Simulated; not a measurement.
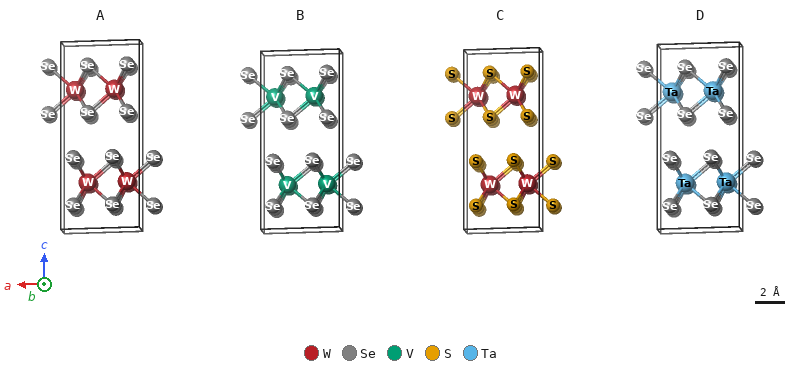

One structure type (space group P6_3/mmc for the parent) with different elements on its sites, each relaxed in cell and atoms to zero pressure (within 0.1 GPa). A ball-and-stick model of the cell of the calculation, repeated to show the pattern, seen from a free direction.

Computed with DFT PBEsol, scalar-relativistic, plane waves, PAW. Settings: plane-wave cutoff 420 eV; occupations gaussian. The k-mesh is chosen for each cell (12×12×2, 12×12×4). Smearing widths differ between the runs. Spin polarisation is switched on in some of the runs only.

Give the formulas, and rank the crystals by volume per atom, smallest first.

Answer. C = WS2 (18.1 Å³), B = VSe2 (19.5 Å³), A = WSe2 (20.4 Å³), D = TaSe2 (21.9 Å³).

Which have a band gap?

Answer. WSe2: 1.02 eV; VSe2: metallic; WS2: 1.08 eV; TaSe2: metallic.

Limits of the set-up: layers or molecules are held without a dispersion correction, so any spacing between them is unreliable.

Cost: 4 of the runs behind this (PBEsol cell relaxation; inputs of 6 atoms) needed 32 s to 2 min of wall time each, on one thread of Arm Neoverse V1 or Intel Xeon 6975P-C (Granite Rapids). The hosts were shared with other jobs. The program was a development build.
